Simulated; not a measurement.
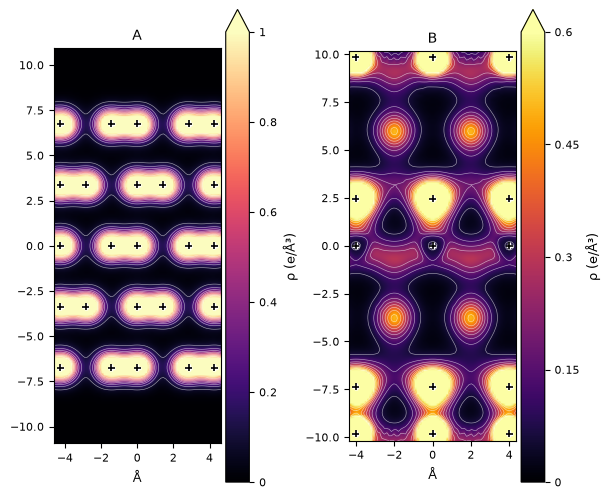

The valence charge density (pseudo) of 2 systems, each on a plane through atoms (crosses mark nuclei in the plane).

Theory: DFT r2SCAN, scalar-relativistic, plane waves, PAW.

System 1: AlGaAs2, the (100) plane of the conventional cell. Space group R3m; a cell that goes back to a database of computed crystals (as listed there, or changed since), not necessarily the ambient phase.

```
CELL_PARAMETERS angstrom
4.01181 0.00000 0.00000
-2.00591 3.47433 0.00000
0.00000 0.00000 19.65075
ATOMIC_POSITIONS crystal
Al 0.66667 0.33333 0.33303
Al 0.33333 0.66667 0.66637
Al 0.00000 0.00000 0.99970
Ga 0.33333 0.66667 0.16688
Ga 0.00000 0.00000 0.50021
Ga 0.66667 0.33333 0.83354
As 0.00000 0.00000 0.12486
As 0.66667 0.33333 0.45820
As 0.33333 0.66667 0.79153
As 0.33333 0.66667 0.29190
As 0.00000 0.00000 0.62523
As 0.66667 0.33333 0.95856
```

System 2: C (slab), the (110) plane of the calculation cell, a cut from vacuum to vacuum. 

Question: Which map belongs to which system?

Answer: Panel A is system 2, C: the plane holds C. C–C (1.42 Å): the density is about 2 e/Å³ at the midpoint. Panel B is system 1, AlGaAs2: the plane holds Al, Ga and As. Al–As (2.46 Å): the density is about 0.49 e/Å³ at the midpoint.

Wall-clock times: r2SCAN single point (10 atoms), 32 s on one thread of Intel Xeon Platinum 8259CL (Skylake/Cascade Lake); r2SCAN cell relaxation (4 atoms), 2.3 min on one thread of Intel Xeon 6975P-C (Granite Rapids). Each time covers all that its run computed. The hosts were shared with other jobs. The program was a development build.
